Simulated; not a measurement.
**Field-gradient calculation, with input and output: MgSiH₆O₆ (part 1 of 2)**

- system: MgSiH₆O₆ (P2₁, 28 atoms in the cell)
- method: DFT, PBE, plane-wave PAW, default files, scalar-relativistic, no spin polarisation

The structure derives from a Materials Project entry. Figures and captions count atoms from 1; the log counts them from 0 in places.

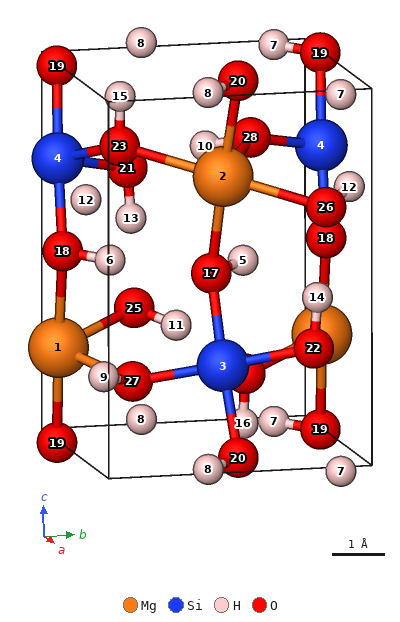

**Figure 1.** The structure (ball-and-stick view of the cell of the calculation, seen slightly off an axis; atoms are numbered from 1 in the order of the input).

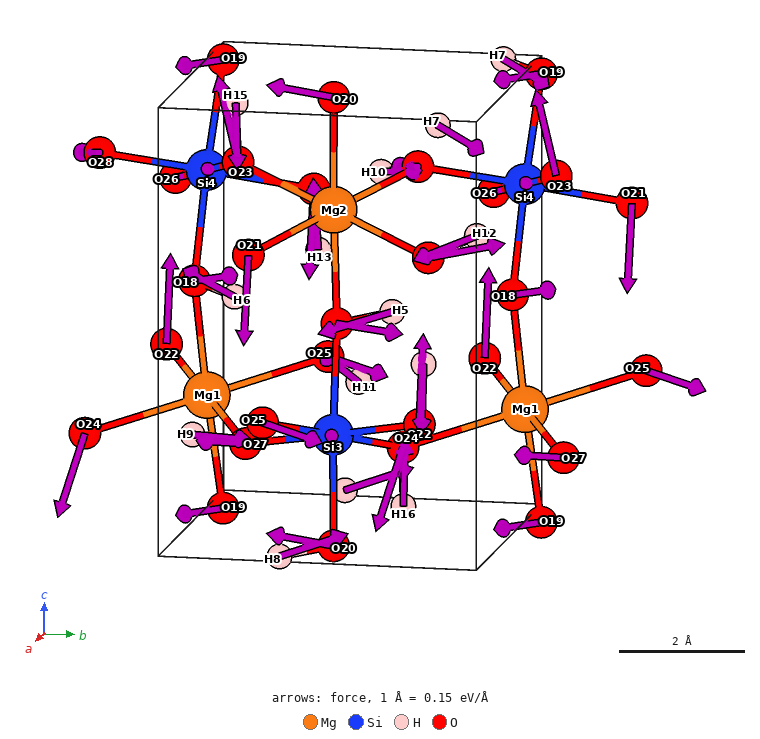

**Figure 2.** Forces on the atoms as pink arrows (ball-and-stick view of the cell of the calculation, seen slightly off an axis; bonded neighbours outside the cell are drawn too; atoms are numbered from 1 in the order of the input); the smallest are left out. The largest act on O21, O22, O23, O24 (0.22 eV/Å); H5, H6 (0.21 eV/Å); H11, H12 (0.20 eV/Å); O25, O26 (0.20 eV/Å), among others. The geometry is not a stationary point of this energy.

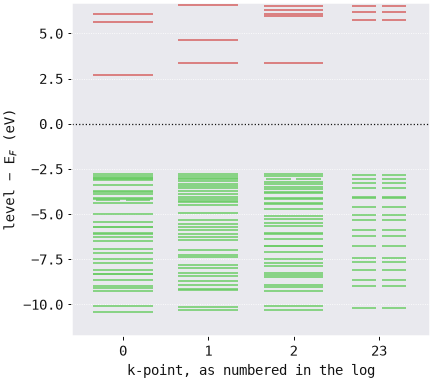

**Figure 3.** Kohn–Sham levels near the Fermi level (dotted) at the few k-points that the log prints; levels within 0.02 eV of each other stand side by side. Among these points the highest filled and lowest empty levels are 5.47 eV apart; the gap on the full mesh, 5.44 eV, has an edge at a point that isn't printed.

The input and output of the run follow.

## Input file
```yaml
crystal:
  lattice:
    - [5.141302, 0.0, 0.0]
    - [0.0, 5.236704, 0.0]
    - [-0.011395, 0.0, 7.390093]
  atoms:
    - { symbol: Mg, position: [0.252527, 0.999582, 0.248992] }
    - { symbol: Mg, position: [0.747473, 0.499582, 0.751008] }
    - { symbol: Si, position: [0.748712, 0.498224, 0.249398] }
    - { symbol: Si, position: [0.251288, 0.998224, 0.750602] }
    - { symbol: H, position: [0.510296, 0.63502, 0.492454] }
    - { symbol: H, position: [0.489704, 0.13502, 0.507546] }
    - { symbol: H, position: [0.006396, 0.880283, 0.989518] }
    - { symbol: H, position: [0.993604, 0.380283, 0.010482] }
    - { symbol: H, position: [0.72507, 0.051473, 0.232344] }
    - { symbol: H, position: [0.27493, 0.551473, 0.767656] }
    - { symbol: H, position: [0.189379, 0.462326, 0.283582] }
    - { symbol: H, position: [0.810621, 0.962326, 0.716418] }
    - { symbol: H, position: [0.089694, 0.315908, 0.559461] }
    - { symbol: H, position: [0.910306, 0.815908, 0.440539] }
    - { symbol: H, position: [0.566195, 0.154468, 0.951232] }
    - { symbol: H, position: [0.433805, 0.654468, 0.048768] }
    - { symbol: O, position: [0.626016, 0.485153, 0.478686] }
    - { symbol: O, position: [0.373984, 0.985153, 0.521314] }
    - { symbol: O, position: [0.12883, 0.025261, 0.979397] }
    - { symbol: O, position: [0.87117, 0.525261, 0.020603] }
    - { symbol: O, position: [0.091131, 0.302312, 0.69429] }
    - { symbol: O, position: [0.908869, 0.802312, 0.30571] }
    - { symbol: O, position: [0.546057, 0.15772, 0.817076] }
    - { symbol: O, position: [0.453943, 0.65772, 0.182924] }
    - { symbol: O, position: [0.049741, 0.338626, 0.31557] }
    - { symbol: O, position: [0.950259, 0.838626, 0.68443] }
    - { symbol: O, position: [0.602127, 0.192643, 0.198476] }
    - { symbol: O, position: [0.397873, 0.692643, 0.801524] }
kpoints:
  mp_grid: { grid: [5, 4, 3] }
scf:
  occupations: { method: fermi_dirac, width: 0.02 }
hamiltonian:
  xc: pbe
  pseudopotentials: { kind: paw }
output:
  forces: true
  stress: true
  populations: true
  efg:
    quadrupole_moments_barn: { Mg: 0.1994, H: 0.00285783, O: -0.02558 }
    contact_densities: true
```

Run as:
```bash
dft run input.yaml --threads 1 --pin off --max-ram 2560MiB --backend cpu --events-out ev --progress --plain --runs-dir out
```

## Log
```
Engine: dft, x86_64-unknown-linux-gnu
Pseudopotentials: kind: paw
Pseudopotential: Mg, paw, valence charge 10, recommended cutoff 420 eV (normal), Mg.paw
Pseudopotential: Si, paw, valence charge 4, recommended cutoff 420 eV (normal), Si.paw
Pseudopotential: H, paw, valence charge 1, recommended cutoff 420 eV (normal), H.paw
Pseudopotential: O, paw, valence charge 6, recommended cutoff 420 eV (normal), O.paw
Functional definition: PBE
  parameter kappa = 0.804
  parameter beta = 0.06672455060314922
  exchange = pbe_x(kappa = kappa, mu = beta*pi^2/3)
  correlation = pbe_c(beta = beta)
Crystal: 28 atoms, lattice volume = 198.967 Å³
Basis set: ecut = 420 eV, 3909 PW (Γ), exchange–correlation on 72×72×100 points (8 copies of the dense FFT grid, shifted against one another)
Bands: 84, of which v1, the nominal top of the filled ones, is band 56 counted from 1 (55 counted from 0)
Symmetry: 2 space group operations
Space group: P21 (ITA 4), of the structure as read, at distance tolerance 5.8e-5 Å
k-points: 24 of 60 (time reversal used)
Non-local potential: Mg, projectors of the file, l = 0: 3, l = 1: 2, l = 2: 1
Non-local potential: Si, projectors of the file, l = 0: 2, l = 1: 2, l = 2: 2
Non-local potential: H, projectors of the file, l = 0: 2, l = 1: 1
Non-local potential: O, projectors of the file, l = 0: 2, l = 1: 2, l = 2: 1
PAW form: soft (Blöchl's): semilocal exchange-correlation on the pseudo side does not see the compensation charge
PAW one-centre angular grid: Mg, 110 points (default); XC on 64 Gauss nodes
PAW one-centre angular grid: Si, 110 points (default); XC on 64 Gauss nodes
PAW one-centre angular grid: H, 110 points (default); XC on 64 Gauss nodes
PAW one-centre angular grid: O, 110 points (default); XC on 64 Gauss nodes
Initial density: superposition of atomic densities (neutral atoms: chi_scale 0, normalization atom), corrected by the library's trained network
Initial wavefunctions: pseudopotential atomic-orbital guess
Functional: x = pbe(κ = 0.804, μ = 0.2195149727645171), c = pbe(β = 0.06672455060314922)
SCF iter   1: F=—  HF=-12134.389576 eV  |F-HF|=—  |Δ(HF+E_count)|=         —  Δρ=2.98e-3  dr2=9.08e-3  ethr=1.77e-3  ⟨swp⟩=6.2  Hψ=9140  notcnv=0  defer=174
preconditioner: auto → Resta (q_TF=auto, 2.479 Å⁻¹)  ε∞=3.0  [insulator: Δε(μ)=5.429 eV  Ē_g=18.426 eV  σ=0.020 eV  W_gap=1.00  n_scr=48 (ndim 8)  ℏωp=25.8 eV  f_vac=0.034  D(μ)=0.00/eV (n_scr^D=0)  ε∞_Penn≈3.0]
SCF iter   2: F=—  HF=-12134.379730 eV  |F-HF|=—  |Δ(HF+E_count)|=   9.85e-3  Δρ=1.40e-3  dr2=1.79e-3  ethr=8.11e-6  ⟨swp⟩=2.8  Hψ=3867  notcnv=0  defer=506
SCF iter   3: F=—  HF=-12134.376986 eV  |F-HF|=—  |Δ(HF+E_count)|=   2.74e-3  Δρ=5.57e-4  dr2=4.00e-4  ethr=1.60e-6  ⟨swp⟩=2.0  Hψ=2540  notcnv=0  defer=506
SCF iter   4: F=—  HF=-12134.376947 eV  |F-HF|=—  |Δ(HF+E_count)|=   3.92e-5  Δρ=1.18e-4  dr2=2.47e-5  ethr=3.58e-7  ⟨swp⟩=2.0  Hψ=2474  notcnv=0  defer=506
SCF iter   5: F=—  HF=-12134.376890 eV  |F-HF|=—  |Δ(HF+E_count)|=   5.69e-5  Δρ=5.19e-5  dr2=4.24e-6  ethr=2.20e-8  ⟨swp⟩=2.0  Hψ=2854  notcnv=0  defer=506
SCF iter   6: F=—  HF=-12134.376890 eV  |F-HF|=—  |Δ(HF+E_count)|=   8.61e-7  Δρ=2.37e-5  dr2=8.10e-7  ethr=3.78e-9  ⟨swp⟩=2.3  Hψ=3035  notcnv=0  defer=506
SCF iter   7: F=-12134.376890 eV  HF=-12134.376890 eV  |F-HF|=4.45e-8  |Δ(HF+E_count)|=   3.03e-8  Δρ=6.64e-6  dr2=6.23e-8  ethr=8.93e-11  ⟨swp⟩=12.5  Hψ=12660  notcnv=0
SCF 1 converged in 7 iterations: F = -12134.376890 eV  dr2 = 6.23e-8
  greatest PAW one-centre occupation: 1.000 electrons in one spin orbital (limit 2), on the Mg atom at site 1 (counted from 0), in its partial waves of l = 0
SCF converged after 7 iterations
Free energy (F): -12134.376890 eV
Harris-Foulkes:  -12134.376890 eV  (|F-HF|=4.45e-8)
Internal energy: -12134.376890 eV  (E = F + TS)
E sigma→0 (E₀):  -12134.376890 eV
Fermi energy:    6.471786 eV
--- Per-component energies (eV) ---
  E_band       = -993.601883
  E_kinetic    = 2539.132914
  E_local      = -8058.923559  (includes V_loc(G=0)·N_el)
  E_nonlocal   = 829.824703
  E_hartree    = 2824.443317
  E_xc         = -1168.504768
  E_vxc        = -1447.504759  (∫ρ·V_xc dr)
  E_paw        = -3520.298861  (= ΣΔE_a)
  E_vpaw       = -505.039332  (= ΣTr[D̂ρ^β])
  E_aug_tail   = 0.016112  (compensation charges beyond the density's cutoff)
  E_ewald      = -5580.066747
  E_smearing   = -0.000000  (= −TS)
  E_closure    = 0.000000  (closes the sum)
  Σ components = -12134.376890   (vs F -12134.376890, Δ=0.00e0)
--- Forces (eV/Å), atoms counted from 1 ---
  atom   1  Mg    -0.00551118     0.00483753    -0.01068872
  atom   2  Mg     0.00551118     0.00483753     0.01068872
  atom   3  Si     0.03797670    -0.00070783     0.00165300
  atom   4  Si    -0.03797670    -0.00070783    -0.00165300
  atom   5  H      0.13376939    -0.15782722    -0.03430761
  atom   6  H     -0.13376939    -0.15782722     0.03430761
  atom   7  H      0.13418302     0.14373945    -0.03490093
  atom   8  H     -0.13418302     0.14373945     0.03490093
  atom   9  H     -0.11123769     0.12647662    -0.03200786
  atom  10  H      0.11123769     0.12647662     0.03200786
  atom  11  H     -0.15694017    -0.12608754     0.03455451
  atom  12  H      0.15694017    -0.12608754    -0.03455451
  atom  13  H      0.01658745    -0.00913117     0.18274661
  atom  14  H     -0.01658745    -0.00913117    -0.18274661
  atom  15  H     -0.00419189     0.00448079    -0.17205181
  atom  16  H      0.00419189     0.00448079     0.17205181
  atom  17  O     -0.13339195     0.13665462    -0.04926768
  atom  18  O      0.13339195     0.13665462     0.04926768
  atom  19  O     -0.11644669    -0.14381913    -0.04942343
  atom  20  O      0.11644669    -0.14381913     0.04942343
  atom  21  O      0.05253804    -0.00097339    -0.21588669
  atom  22  O     -0.05253804    -0.00097339     0.21588669
  atom  23  O     -0.04098196    -0.05954865     0.20489060
  atom  24  O      0.04098196    -0.05954865    -0.20489060
  atom  25  O      0.10237084     0.17106118    -0.02179930
  atom  26  O     -0.10237084     0.17106118     0.02179930
  atom  27  O      0.16361739    -0.08915141     0.03814755
  atom  28  O     -0.16361739    -0.08915141    -0.03814755
  max |Σ_I F_I| component: 7.72e-6 eV/Å
--- Stress (GPa, compression-positive) ---
        0.355600       0.000000       0.022772
        0.000000       0.218522       0.000000
        0.022774       0.000000       0.059569
  P = ⅓ Tr σ = 0.2112 GPa (2.112 kbar)
```

A run of the calculation behind this (28 atoms in its input) took 72 s on one thread of Arm Neoverse V1. The host was shared, so the time is rough. The program was a development build.
